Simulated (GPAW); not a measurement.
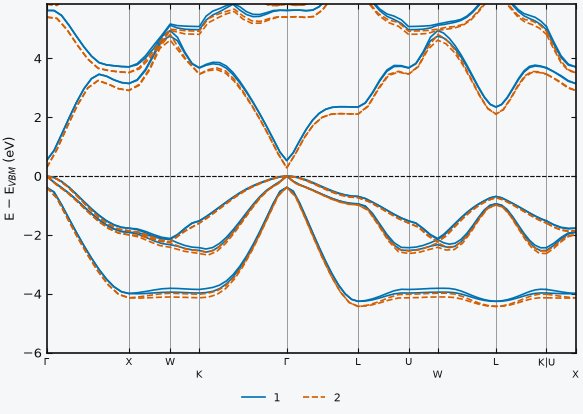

Band structures of zincblende CdSe, space group F-43m (No. 216), 2 atoms in the primitive cell (cubic a = 6.141 Å), by two methods on the same cell. Each is counted from its own valence-band top.

Question: Which curve is which? The methods: SOGGA+SOC, BEEF-vdW+SOC.

Answer: 1 is BEEF-vdW+SOC; 2 is SOGGA+SOC. BEEF-vdW+SOC gives a gap of 0.53 eV along the path and SOGGA+SOC gives a gap of 0.28 eV along the path.

Settings. BEEF-vdW+SOC: GPAW PAW data sets (gpaw-data 1.2.1), spin-orbit coupling, no magnetisation, 6×6×6 k mesh, 600 eV cutoff, Fermi-Dirac smearing of 0.05 eV (GPAW). SOGGA+SOC: PAW data sets generated in the run's folder for this functional, spin-orbit coupling, no magnetisation, 6×6×6 k mesh, 600 eV cutoff, Fermi-Dirac smearing of 0.05 eV (GPAW 26.7.0).

Bands are joined in order of energy. Spin-orbit coupling was added after a scalar SCF, so levels and gaps hold it while energy, forces, pressure and moments don't. This program's spin-orbit splittings come out too wide for heavy elements. LDA, GGA and most meta-GGA functionals understate gaps. The usual form of CdSe is wurtzite, though both occur. BEEF-vdW+SOC: the PAW data sets were made with another functional.

Wall-clock times with 2 atoms in the input: SOGGA band structure, 14 s on one thread of AMD EPYC 9R45 (Zen 5); BEEF-vdW band structure, 32 s on one thread of Intel Xeon Platinum 8488C (Sapphire Rapids). The times give a sense of scale, and aren't a controlled comparison. The hosts were shared with other jobs.
